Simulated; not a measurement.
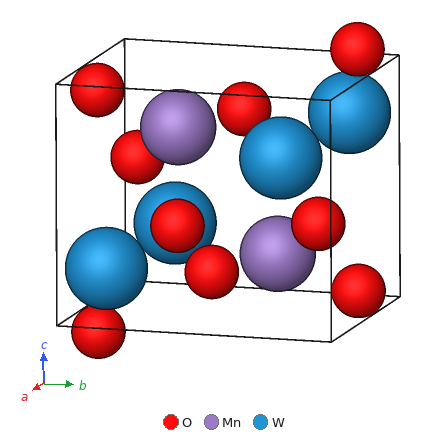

View slightly off an axis, drawn as a spheres-only model. The wireframe shows the simulation cell. Some neighbours outside the box are added.

```xyz
12
Lattice="4.8086 0.0000 0.0000 0.0000 5.7463 0.0000 0.0761 0.0000 4.9576" Properties=species:S:1:pos:R:3 pbc="T T T"
O     1.2238    2.1698    0.5354
O     3.6228    2.1698    1.9434
O     3.6609    3.5765    4.4222
O     1.2619    3.5765    3.0142
O     1.0522    0.5672    2.7604
O     3.8706    0.5672    4.6760
O     3.8325    5.1792    2.1972
O     1.0141    5.1792    0.2816
Mn    2.4233    3.9098    1.2394
Mn    2.4614    1.8365    3.7182
W     0.0190    1.0430    1.2394
W     0.0571    4.7034    3.7182
```

Run with DFT, PAW plane waves, r2SCAN and these settings: 500 eV cutoff, Brillouin-zone sampling on a 5×5×5 mesh, Fermi-Dirac smearing of 0.1 eV, no spin polarisation (a spin-restricted run, not always the ground state).

What net charge does each kind of atom have (Bader)?

Answer. Mn +1.48 e; W +3.08 e; O -1.18 to -1.10 e.

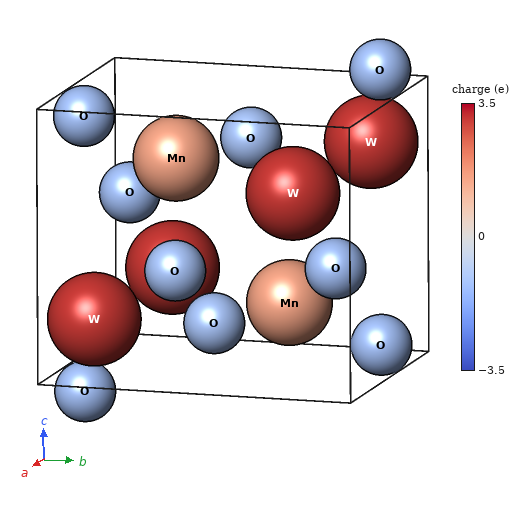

The atoms coloured by those charges.

The structure is a structure as deposited in the Crystallography Open Database, scaled to 99.3 % of the listed volume; no relaxation was done. A calculation with the program used it as input.

At this level of theory the cell isn't at rest (stretched, at -9 GPa and force components up to 1.6 eV/Å), so its distances can differ from those at equilibrium, the more so the softer the solid.

Cost: the run behind this (12 atoms in its input) took 3 min of wall time on one thread (processor not recorded). The program was a development build.
